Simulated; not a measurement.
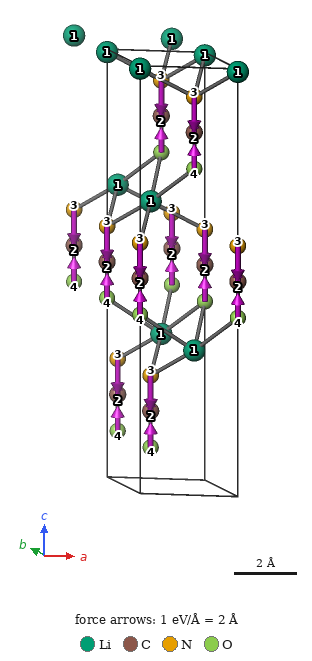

A changed version of solid LiCNO (built on the database structure type) at its r2SCAN-relaxed geometry, with the computed forces as purple arrows. A ball-and-stick model of the conventional cell (3 times the calculation's cell), repeated 1 × 2 × 1 with one cell outlined, seen slightly off an axis. Lengths and directions refer to the drawn axes.

Level of theory: DFT, HSE06, plane waves, PAW. Set-up: plane-wave cutoff 420 eV; k-point mesh 6 × 6 × 6; occupations fixed; no spin polarisation.

Question: Where do the forces point?

Answer: The cell is strained by −0.1 % along c and +0.7 % across it (volume +1.2 %). The atoms and the free axis were relaxed with r2SCAN under that strain, and this is a single point on that geometry. Some distances before and after: Li–O 2.274 → 2.286 Å, Li–N 2.146 → 2.152 Å. The space group stays R3m (No. 160). The energy changes by less than 1 meV per atom. The pressure goes from −0.6 to −1.0 GPa. The principal stresses (compression positive) are −4.0 GPa along c and 0.6 GPa across it. The largest force is 0.6 eV/Å, on N3, along −c. The band gap goes from 6.33 to 6.32 eV.

Cost: of two timed runs behind this (HSE06 single point; inputs of 4 atoms), the shorter took 39 s of wall time and the longer 40 s, on 4 threads of Arm Neoverse V2. Launch command: `dft run input.yaml --threads 4 --pin off --max-ram 4608MiB --backend cpu --events-out ev --progress --plain --runs-dir out`. The hosts were shared, so the times are rough. The program was a development build.
